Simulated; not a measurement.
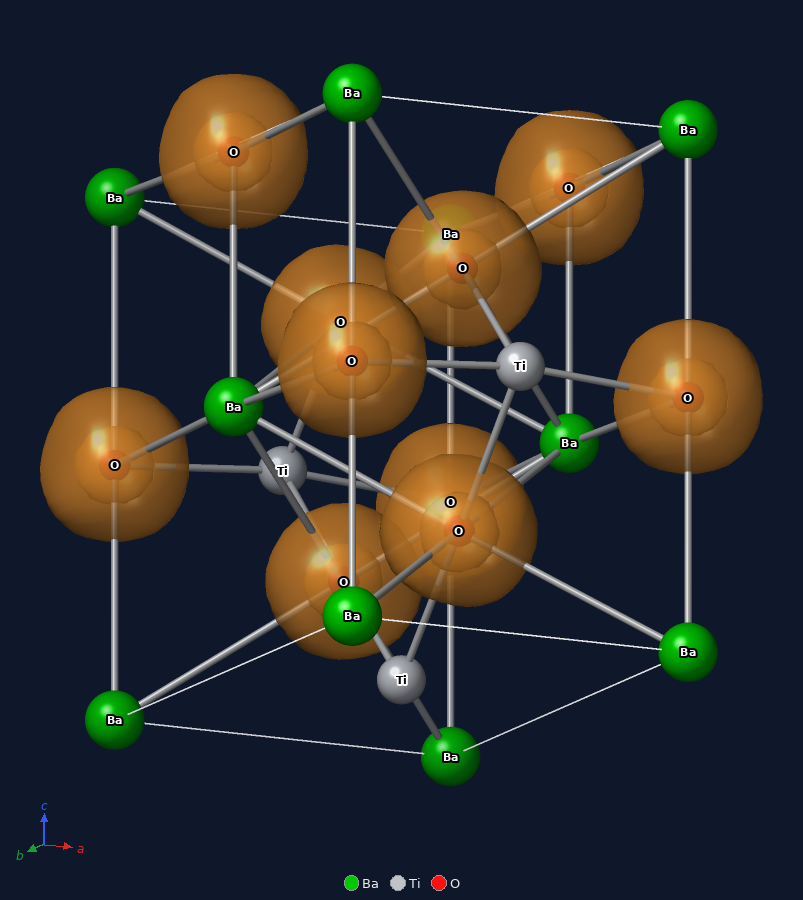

BaTiO₃. Isosurface of the ELF at 0.75 (orange), seen at an oblique angle. Only the valence region is drawn (cores and ρ < 0.01 e/Å³ removed). Sticks mark near contacts.

Space group Amm2; computed pressure about 10 GPa in this cell.

All numbers below come from an electronic-structure code, Kohn-Sham DFT of a periodic cell, PBE, built-in PAW.

Core electrons are frozen (PAW), and the valence fields are smoothed inside the atomic spheres.

Q: Describe the localisation domains.

A: At this value the surface marks out six regions wrapped around O (the valence shell of each), counted in one cell of 10 atoms. Regions shared between cells count once.

Values along the shortest contacts:
Ti–O (1.90 Å): the ELF peaks at about 0.80 in the valence shell of O, 0.6 Å from its nucleus, and is about 0.25 at the midpoint (no localised pair shows between them). Ba–O (2.74 Å): the ELF is about 0.15 at the midpoint: a largely ionic contact.

Q: Does the calculation give a band gap?

A: It is gapped, with a Kohn–Sham gap of 2.1 eV on the k-point mesh (the band edges may lie off the mesh, which would make the gap smaller).

The PBE single point behind this (5 atoms in its input) took 17 s of wall time on 2 threads of AMD EPYC (Zen 3), with a peak memory of 0.45 GiB. Command: `dft run input.yaml --threads 2 --pin off --max-ram 5632MiB --backend cpu --events-out ev --progress --plain --runs-dir out`. The host was shared, so the time is rough. The program was a development build.
